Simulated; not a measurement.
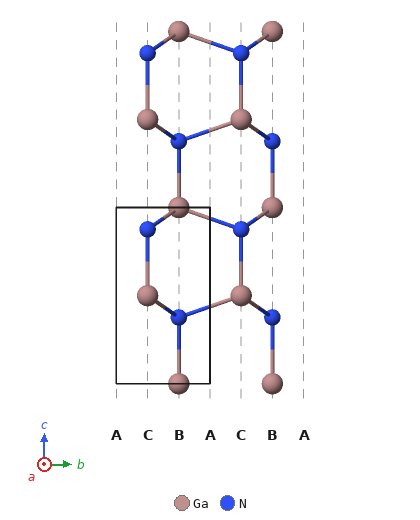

Projection along an edge of the hexagonal mesh, stacking direction c upwards. The dashed lines mark the three columns A (0, 0), B (1/3, 2/3) and C (2/3, 1/3). The sequence starts with the first layer at or above the cell's origin.

System GaN (space group P6_3mc, No. 186); source of the atomic positions: the geometry relaxed with DFT, LDA, plane waves, PAW.

Question: Give the sequence of layers in one repeat, with element and column.

Answer: Ga(B) – N(B) – Ga(C) – N(C) (four layers in 5.14 Å).

Question: How are the N layers alone stacked?

Answer: N layers alone: BC, the hexagonal close-packed type.

Question: Which positions between or in the N layers do the other atoms fill?

Answer: Ga: two tetrahedral sites in each hexagonal cell.

Question: What short polytype symbol fits?

Answer: Polytype symbol 2H, the symbol of a tetrahedral polytype (number of double layers in the repeat and lattice).

The LDA relaxation behind this (4 atoms in its input) needed 7.2 s of wall time on 2 threads (processor not recorded). Command: `dft run input.yaml --threads 2 --pin off --max-ram 2211MiB --backend cpu --events-out ev --progress --plain --runs-dir out`. The program was a development build.
